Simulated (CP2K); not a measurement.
## Electronic structure of CdS in real space

```cif
data_structure
_symmetry_space_group_name_H-M 'P 1'
_symmetry_Int_Tables_number 1
_cell_length_a 4.2612
_cell_length_b 4.2612
_cell_length_c 5.8042
_cell_angle_alpha 90.000
_cell_angle_beta 90.000
_cell_angle_gamma 120.000
_cell_volume 91.27
loop_
_atom_site_label
_atom_site_type_symbol
_atom_site_fract_x
_atom_site_fract_y
_atom_site_fract_z
_atom_site_occupancy
Cd1 Cd 0.00436 0.00759 0.56594 1
S1 S 0.33647 0.66272 0.56808 1
```

Space group P1; a structure from a database of computed crystals, not necessarily the ambient phase; changed on purpose from its base cell (atoms moved at random by about 0.05 A); not relaxed (largest force 0.4 eV/Å).

Theory: CP2K, Kohn-Sham DFT of a periodic cell, PBE, GTH-PBE with UZH-TZVP basis.

The density is the valence pseudo-density of a pseudopotential calculation; it isn't the true density close to the nuclei.

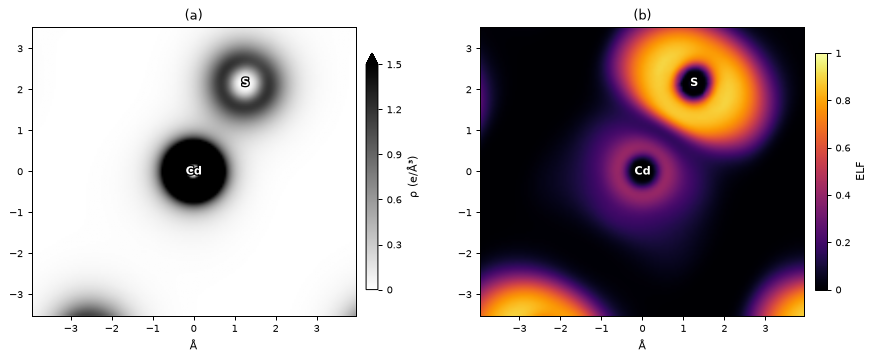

Figure 1. (a) valence pseudo-density; (b) ELF on the (111) plane of the conventional cell.

What do the fields say about this system?

Answer.
- The section cuts through Cd and S sites.
- The density dies away to nearly zero in the voids.
- The ELF also peaks beside S, away from the bonds: lone-pair regions.

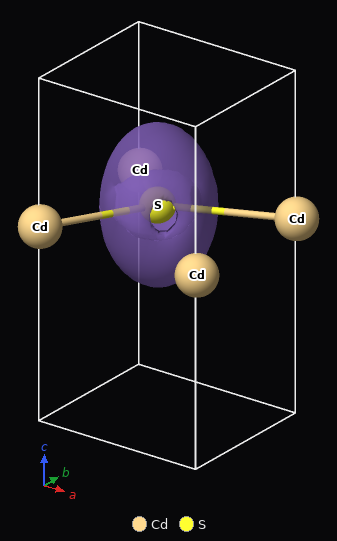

Figure 2. Isosurface of the ELF at 0.8 (purple), seen slightly off an axis. Core shells and regions of very low density are left out. Sticks mark near contacts.

Where are the electrons localised?

Answer. At this value the surface marks out one region wrapped around S (its valence shell), counted in one cell of 2 atoms. Any copies at cell faces, edges or corners count once.


Cd–S (2.42 Å): the ELF peaks at about 0.85 in the valence shell of S, 0.8 Å from its nucleus, and is about 0.35 at the midpoint. Cd–S (2.47 Å): the ELF peaks at about 0.85 in the valence shell of S, 0.8 Å from its nucleus, and is about 0.35 at the midpoint.

Does the calculation make it a metal, or give it a gap?

Answer. It is gapped, with a Kohn–Sham gap of 1.4 eV on the k-point mesh (the band edges may lie off the mesh, which would make the gap smaller).

The PBE single point behind this (2 atoms in its input) needed 32 s of wall time on one thread of Intel Xeon Platinum 8375C (Ice Lake). Command: `OMP_NUM_THREADS=1 cp2k.psmp -i cds_scf.inp -o cds_scf.out`. The host was shared with other jobs, which can slow a run.
